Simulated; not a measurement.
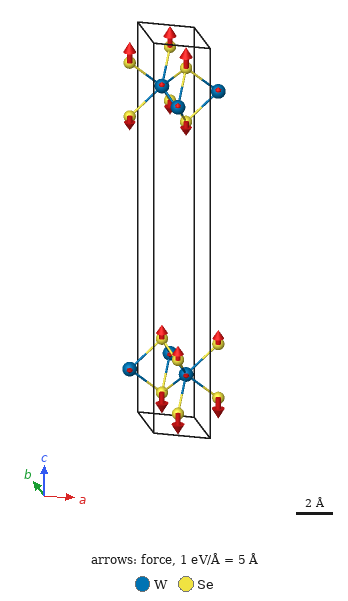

Starting geometry of a crystal of WSe2 (set up in P-3m1) with the computed forces as red arrows. The picture is a ball-and-stick view of the cell of the calculation, seen from a free direction.

Theory: DFT PBE+D3(BJ), scalar-relativistic, plane waves, PAW. (plane-wave cutoff 420 eV; k-point mesh 12 × 12 × 2; occupations gaussian; smearing width 0.02 eV; no spin polarisation; cell and atoms relaxed; force threshold 0.005 eV/Å; at most 80 steps)

> What follows when this structure is relaxed?

It isn't relaxed: the largest force vector, on Se atoms, is 0.26 eV/Å. The final displacements have little in common with the starting forces (cosine between the two patterns 0.19). The largest moves relative to the cell, 2.19 Å, are those of Se atoms. By element the largest moves are Se 2.19 Å, W 1.39 Å. The volume changes by −48.1 %, with a = b 3.318 → 3.279 Å (−1.2 %), c 24.069 → 12.793 Å (−46.8 %). The space group (tolerance 0.01 Å) goes from P-3m1 (No. 164) to P6_3/mmc (No. 194). After 33 accepted moves (38 points after the start) the energy has fallen by 69.4 meV per atom. Largest force component: 0.26 eV/Å at the start, 0.001 eV/Å at the end. The pressure goes from −0.57 to −0.01 GPa. The line search rejected the trial steps at points 1, 4, 14, 31 of the run, counted from 0. At 1 point the geometry stayed and the basis and grid were re-selected for the new cell (energy shift of 0.7 meV per atom at most each time). Cost: 16 min on 1 thread of AMD EPYC 7R43 64-Core Processor (Zen 3), on a shared host, peak memory 0.75 GiB.
